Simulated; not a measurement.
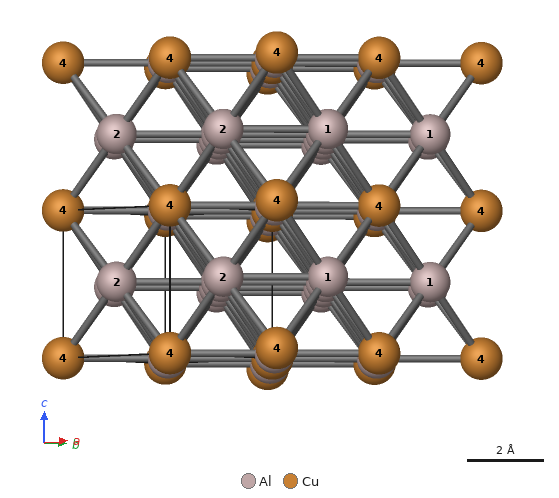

Reference structure: a symmetric starting cell of Al₃Cu. A ball-and-stick model of the cell of the calculation, repeated 2 × 2 × 2 with one cell outlined, seen from a free direction.

Level of theory: DFT PBE, scalar-relativistic, plane waves, PAW. Settings: plane-wave cutoff 420 eV; k-point mesh 9 × 9 × 9; occupations gaussian; smearing width 0.1 eV; no spin polarisation.

Now this is done to it. The cell is strained by +7.5 % along [1 1 −1] and +1.5 % across it (volume +10.6 %), the atoms keeping their fractional coordinates. No relaxation follows. The starting cell wasn't computed here and needn't be at equilibrium, so the pressure needn't be due to the change alone.

Input
```yaml
crystal:
  lattice:
    - [4.0597696586, 0.07848302, -0.07848302]
    - [0.07848302, 4.0597696586, -0.07848302]
    - [-0.07848302, -0.07848302, 4.0597696586]
  atoms:
    - { symbol: Al, position: [0.0, 0.5, 0.5] }
    - { symbol: Al, position: [0.5, 0.0, 0.5] }
    - { symbol: Al, position: [0.5, 0.5, 0.0] }
    - { symbol: Cu, position: [0.0, 0.0, 0.0] }
basis:
  ecutwfc: 420
kpoints:
  mp_grid: { grid: [9, 9, 9] }
hamiltonian:
  xc: pbe
scf:
  occupations: { method: gaussian, width: 0.1 }
output:
  forces: true
  stress: true
  eigenvalues: true
  populations: true
```

Launched with:
```bash
dft run input.yaml --threads 1 --pin off --max-ram 1331MiB --backend cpu --events-out ev --progress --plain --runs-dir out
```

Predict the response.

Near-neighbour distances before and after: Al–Al 2.775 → 2.815 to 2.927 Å, Al–Cu 2.775 → 2.815 to 2.927 Å. The space group (tolerance 0.01 Å) goes from Pm-3m (No. 221) to R-3m (No. 166). The pressure is −7.2 GPa (not all of it need come from the change, since the unchanged cell can be under pressure at this level too). The principal stresses (compression positive) are −8.1 GPa along [1 1 −1] and −6.7 GPa across it. All forces vanish by symmetry.

The changed structure in the same view:

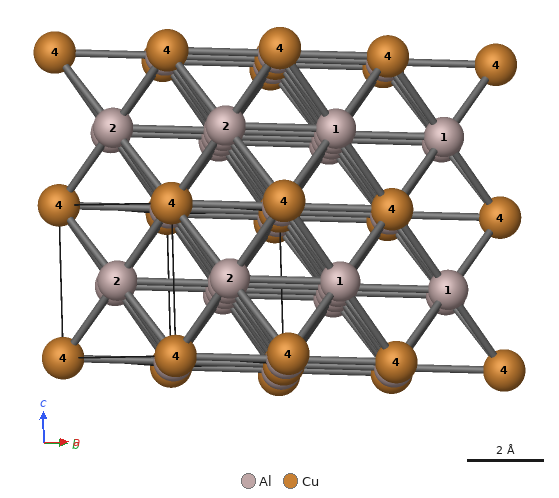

Time and hardware: the PBE single point behind this (4 atoms in its input) needed 16 s of wall time on one thread (processor not recorded). The program was a development build.
